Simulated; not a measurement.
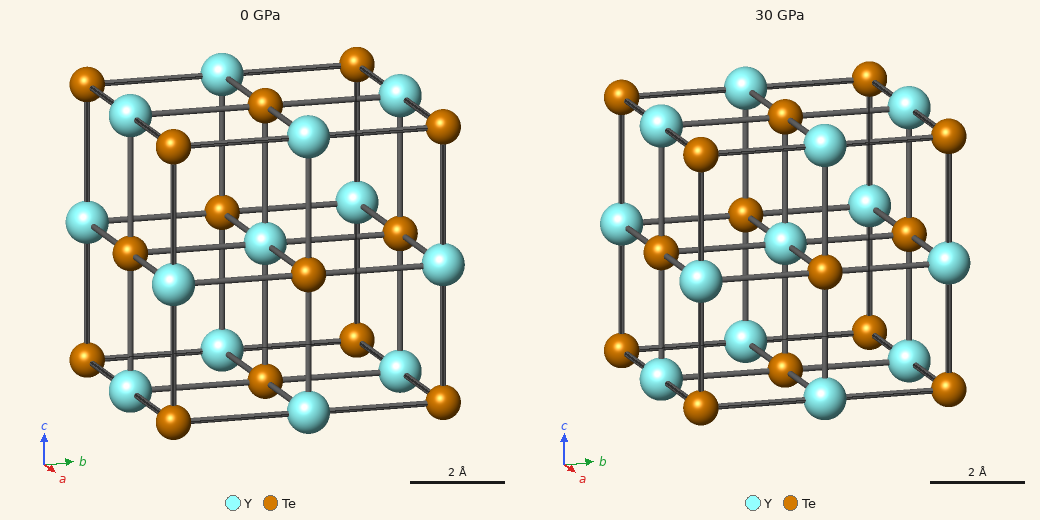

YTe, rock salt (NaCl type), space group Fm-3m (No. 225), relaxed (cell and atoms) under a series of hydrostatic pressures; the conventional cell is drawn at the lowest and the highest, to one scale (sticks follow a distance rule). The start was a structure as deposited in the Crystallography Open Database.

Alike in all runs: unnamed code; functional PBEsol; potentials built-in PAW; cutoff 420 eV; k mesh 8 × 8 × 8 on the run's cell of 2 atoms; occupations fermi-dirac, width 0.05 eV; no spin polarisation; no spin-orbit coupling.

| pressure (GPa) | volume (Å³/atom) | a (Å) |
| --- | --- | --- |
| 0.0 | 28.094 | 6.080 |
| 2.0 | ? | ? |
| 5.0 | 26.383 | 5.954 |
| 10.0 | 25.093 | 5.855 |
| 20.0 | 23.182 | 5.703 |
| 30.0 | 21.798 | 5.587 |

### What equation of state do the given rows imply, and what volume does it predict for the missing row?

The fit gives V0 = 28.11 Å³/atom, B0 = 69 GPa and B0′ = 4.2, which puts the volume at 2.0 GPa at 27.35 Å³/atom. The run gave volume 27.351 Å³/atom; a 6.026 Å.

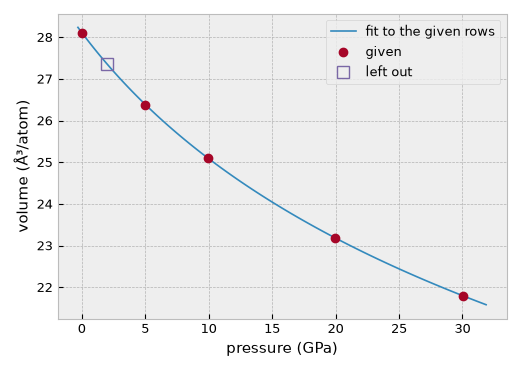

Volume against pressure, with the fit. The structure was kept in its own symmetry, so a change to another phase within this range wouldn't be seen.

Caveat: the plane-wave basis is chosen anew once the cell has moved, so the energies of steps on either side of that aren't comparable.

Run times: 6 timed runs behind this (PBEsol cell relaxation; inputs of 2 atoms) took 4.5 to 14 s of wall time each (median 9.9 s), on 2 threads of Arm Neoverse N1. Launch command: `dft run input.yaml --threads 2 --pin off --max-ram 5632MiB --backend cpu --events-out ev --progress --plain --runs-dir out`. The hosts were shared, so the times are rough. The program was a development build.
